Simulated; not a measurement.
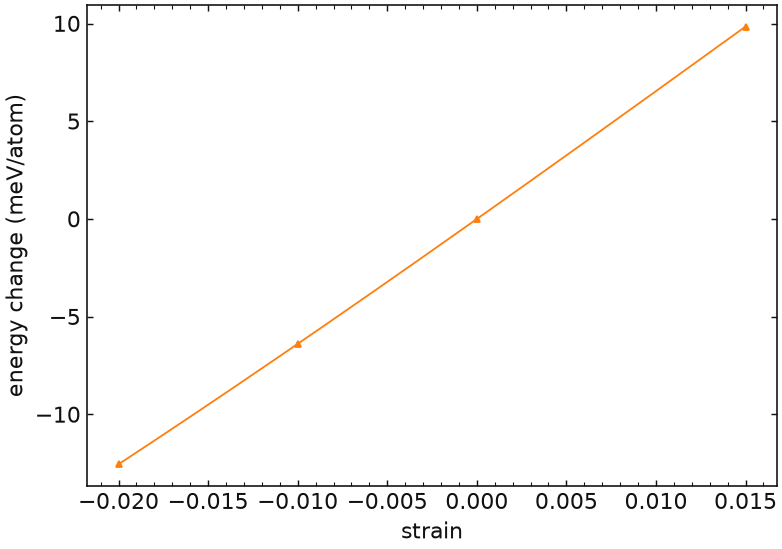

The plot gives the computed energy change against strain for S, space group Fm-3m (No. 225).

The given structure:
```xyz
1
Lattice="0.0000 1.9944 1.9944 1.9944 0.0000 1.9944 1.9944 1.9944 0.0000" Properties=species:S:1:pos:R:3 pbc="T T T"
S     0.0000    0.0000    0.0000
```

Method: homogeneous strain of a crystal along one Voigt pattern with engineering shear, fractional coordinates fixed, by plane-wave density functional theory with PAW datasets, free energies less that of the undisturbed cell, pressure positive in compression; scalar-relativistic. Level: LDA, no spin polarisation.

wave cutoff 420 eV; k mesh 20×20×20; occupations Gaussian; smearing width 0.15 eV; k shift (0, 0, 0) (mesh steps); start as given; strain pattern (0, 1, 0, 0, 0, 0) (xx yy zz yz xz xy with engineering shear).

From this curve and the settings, what does the calculation give for the tensile stress summed over the strain pattern and pressure at the same points?

The tensile stress summed over the strain pattern rises from 6.102 GPa at strain −0.020 to 6.721 GPa at 0.015. The pressure falls from −4.977 GPa at strain −0.020 to −7.594 GPa at 0.015.

| strain | tensile stress summed over the strain pattern (GPa) | pressure (GPa) |
| --- | --- | --- |
| −0.020 | 6.102 | −4.977 |
| −0.010 | 6.349 | −5.780 |
| 0.000 | 6.537 | −6.537 |
| 0.015 | 6.721 | −7.594 |

Keep in mind: reference crystal is not relaxed.

Timing: 4 of the runs behind this (LDA single point) took 2 to 6.2 s of wall time each, on one thread (processor not recorded). Launch command: `dft run input.yaml --threads 1 --pin off --max-ram 1228MiB --backend cpu --events-out ev --progress --plain --runs-dir out`. The program was a development build.
